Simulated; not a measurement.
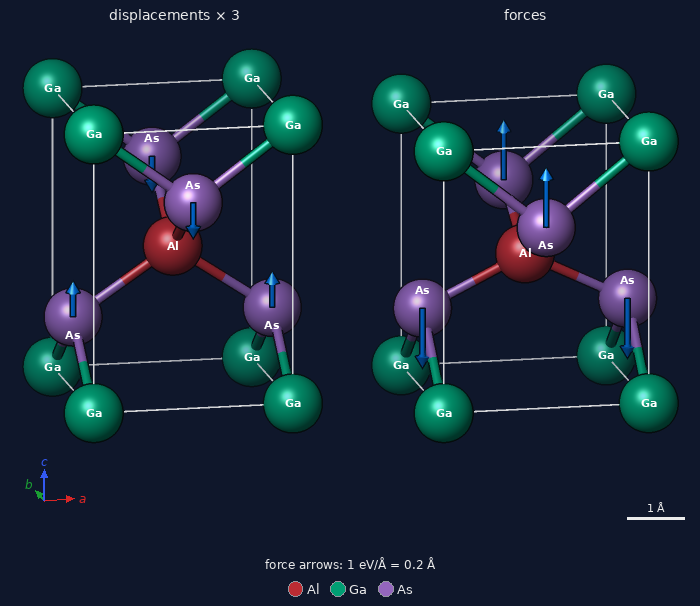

Left: a symmetric starting cell of AlGaAs₂ (made from another compound by putting As in place of N), with blue arrows for the displacements applied to it (without the part that the change of the cell carries along). Right: the displaced structure with the computed forces. Besides, the cell is strained by −6.1 % along c and +2.9 % across it (volume −0.5 %). A ball-and-stick model of the cell of the calculation, seen slightly off an axis.

The calculation used DFT PBE, scalar-relativistic, plane waves, PAW. Settings: plane-wave cutoff 420 eV; k-point mesh 10 × 10 × 8; occupations gaussian; smearing width 0.01 eV; no spin polarisation.

**Describe the distortion and the response.**

The As atoms are displaced by 0.23 Å relative to the cell. No relaxation follows. The starting cell wasn't computed here and needn't be at equilibrium, so the pressure needn't be due to the change alone. The pressure is 53.9 GPa (not all of it need come from the change, since the unchanged cell can be under pressure at this level too). The principal stresses (compression positive) are 39.7 GPa along c and 61.0 GPa across it. The largest forces, 5.6 eV/Å, act on 2 As atoms of the calculation's cell. The forces point straight back along the displacements (cosine −1.00). Among the bonded contacts that change: As–Ga 2.243 → 2.375 Å, Al–As 2.174 → 2.069 Å. The space group stays P-4m2 (No. 115).

The PBE single point behind this (4 atoms in its input) needed 19 s on one thread (processor not recorded). The command was `dft run input.yaml --threads 1 --pin off --max-ram 1331MiB --backend cpu --events-out ev --progress --plain --runs-dir out`. The program was a development build.
